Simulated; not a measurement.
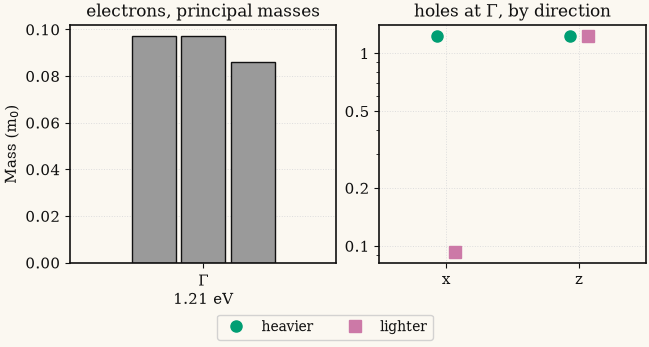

Effective masses at the band extrema of wurtzite CdTe, space group P6_3mc, 4 atoms in the cell, in a cell relaxed beforehand (a = 4.630 Å, c = 7.593 Å (hexagonal axes)), in units of the free-electron mass, from finite differences of the levels. Left, the three principal masses of each conduction valley, with its energy above the valence top; right, the masses of the bands that meet at the valence top.

Method: r2SCAN, built-in PAW set, no spin polarisation, no spin-orbit coupling, 6×6×4 k mesh, 500 eV cutoff, fixed occupations.

**What are the masses of the lowest valley?**

It lies at Γ, 1.21 eV above the valence top, with one mass of 0.0859 and two of 0.0971. Its 1 equivalent valley gives a density-of-states mass N^(2/3) (m1 m2 m3)^(1/3) = 0.0932.

**How do the hole masses depend on direction?**

Along x (in the plane) 1.23 and 0.0932; along z (along c) 1.22 and 1.22.

Not shown: a further valence band at Γ, 0.067 eV under the top. Spin-orbit coupling would mix bands so close.

Spin-orbit coupling is left out, which matters for Te. The PAW data sets were made with another functional. LDA, GGA and most meta-GGA functionals understate gaps. The usual form of CdTe is zincblende. Without spin-orbit coupling the bands that meet at the top aren't the heavy and light holes of experiment. An understated gap makes light masses too light.

The run behind this (4 atoms in its input) took 66 s on one thread of Arm Neoverse V1, with a peak memory of 0.65 GiB. Command: `dft run input.yaml --threads 1 --pin off --max-ram 3072MiB --backend cpu --events-out ev --progress --plain --runs-dir out`. The host was shared, so the time is rough. The program was a development build.
